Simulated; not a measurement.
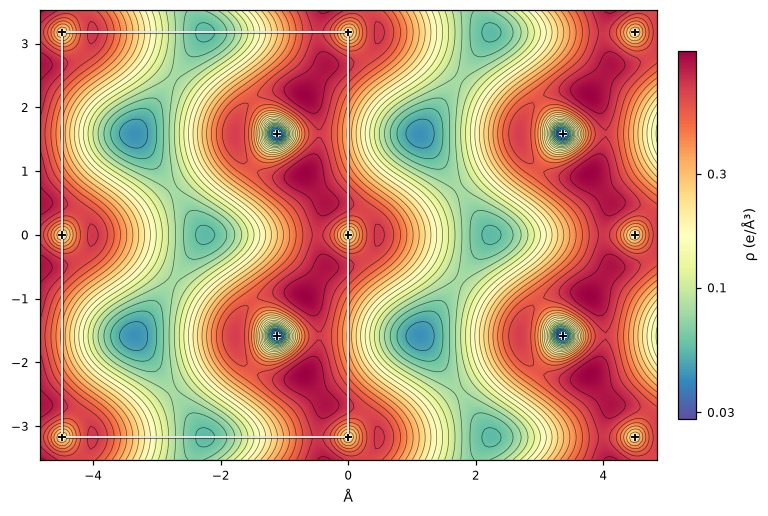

The valence pseudo-density on a plane through atoms (crosses mark nuclei in the plane).

These are results of an electronic-structure code, DFT, LDA, PAW with the program's default frozen-core files, scalar-relativistic; relaxation of cell and atoms, not measurements.

Candidates:
A. AlN, a = 4.34 Å, b = 4.34 Å, c = 4.34 Å, α = 90.00°, β = 90.00°, γ = 90.00°. Space group F-43m; a cell that goes back to a database of computed crystals (as listed there, or changed since), not necessarily the ambient phase.
B. BP, a = 4.49 Å, b = 4.49 Å, c = 4.49 Å, α = 90.00°, β = 90.00°, γ = 90.00°. Space group F-43m.
C. KBr, a = 6.38 Å, b = 6.38 Å, c = 6.38 Å, α = 90.00°, β = 90.00°, γ = 90.00°. Space group Fm-3m.

**Which system is this?**

Candidate B: BP on the (110) plane of the conventional cell, which holds B and P. B–P (1.94 Å): ρ is about 0.91 e/Å³ halfway.

Run times: 3 timed runs behind this (LDA relaxation; inputs of 2 atoms) took 11 to 21 s of wall time each, on one thread of Arm Neoverse N1 or Arm Neoverse V1. The hosts were shared with other jobs. The program was a development build.
